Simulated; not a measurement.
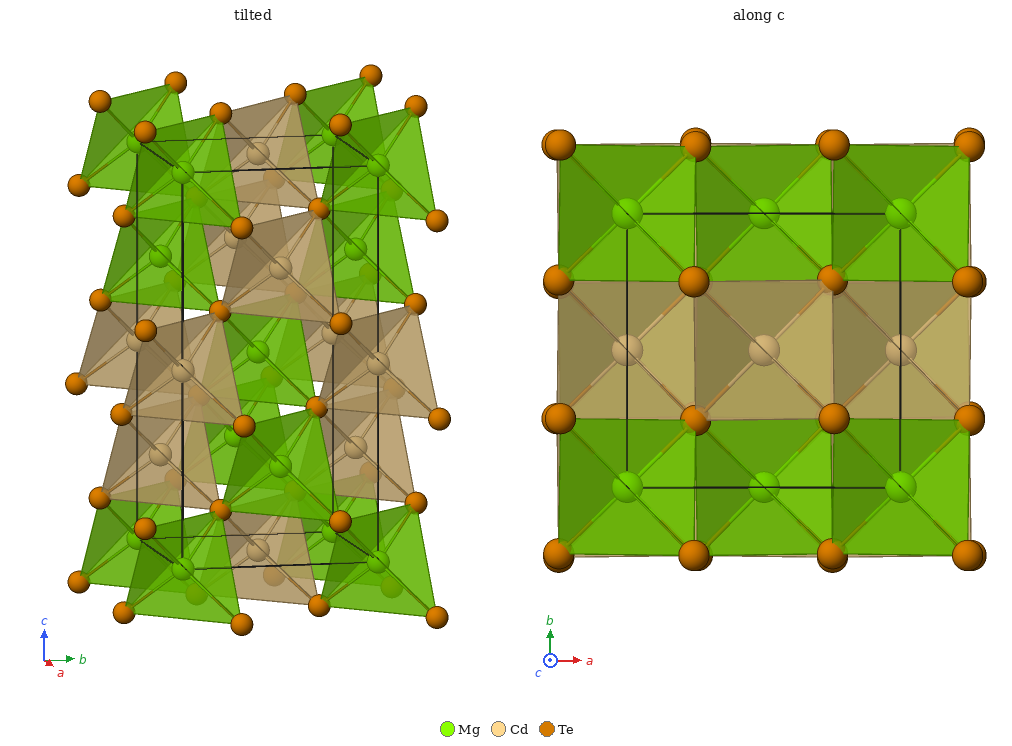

This polyhedral model is shown slightly off an axis and along the c axis. The conventional unit cell is drawn as a box. A few atoms beyond the faces are included. Cell: a = 6.56 Å, b = 6.56 Å, c = 13.15 Å, α = 90.00°, β = 90.00°, γ = 90.00°.

Source of the structure: a structure listed in the Materials Project. Earlier steps of the study, as a rule a relaxation of our own, may have changed the cell and positions, so they can lie some per cent off the listed ones. The program was used for an electronic-structure calculation on it.

Question: Describe the crystal.

Answer: It has the composition MgCdTe$_{2}$. Its lattice is body-centred tetragonal, its space group I-42d (No. 122). Among the common structure types it is chalcopyrite. Atoms per cell: 16 (4 Mg, 4 Cd, 8 Te). The polyhedra are CdTe4 tetrahedra and MgTe4 tetrahedra; they share corners. Mg is linked to four Te in a tetrahedral arrangement at about 2.8 Å. The neighbours of Cd are four Te in a tetrahedral arrangement at about 2.9 Å. About every Te there are two Mg and two Cd in a tetrahedral arrangement (about 2.8 Å to Mg, 2.9 Å to Cd).

Run with an electronic-structure code, DFT PBE, scalar-relativistic, plane waves, PAW and these settings: a kinetic-energy cutoff of 420 eV, k-points about 0.23 Å⁻¹ apart, Gaussian smearing of 0.02 eV, no spin polarisation.

Question: What does the calculation say: metal or gapped?

Answer: A semiconductor at this level, with a gap of 1.45 eV, direct.

Question: What does a Bader analysis give?

Answer: Mg +1.53 e; Cd +0.54 e; Te -1.03 e.

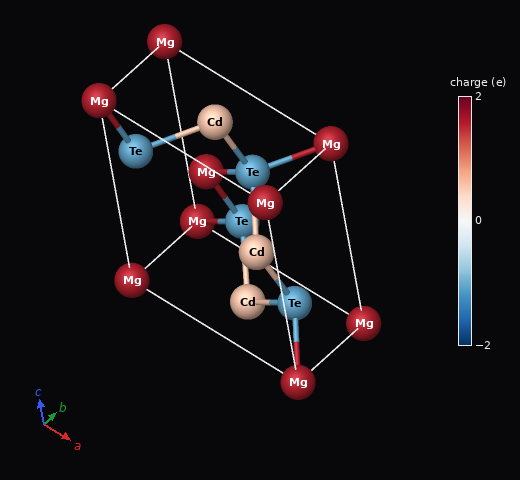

The atoms coloured by those charges. The run's cell of 8 atoms is drawn in a reduced setting, so axes and origin can differ from the first picture.

Question: Are forces and stress small enough to call this relaxed?

Answer: Yes. All forces vanish to within 0.01 eV/Å. The pressure is 0.0 GPa, close to zero.

A run of the PBE single point behind this (8 atoms in its input) took 6.2 min on one thread of Intel Xeon Platinum 8375C (Ice Lake), with a peak memory of 1.8 GiB. Launch command: `dft run input.yaml --threads 1 --pin off --max-ram 2560MiB --backend cpu --events-out ev --progress --plain --runs-dir out`. The host was shared with other jobs. The program was a development build.
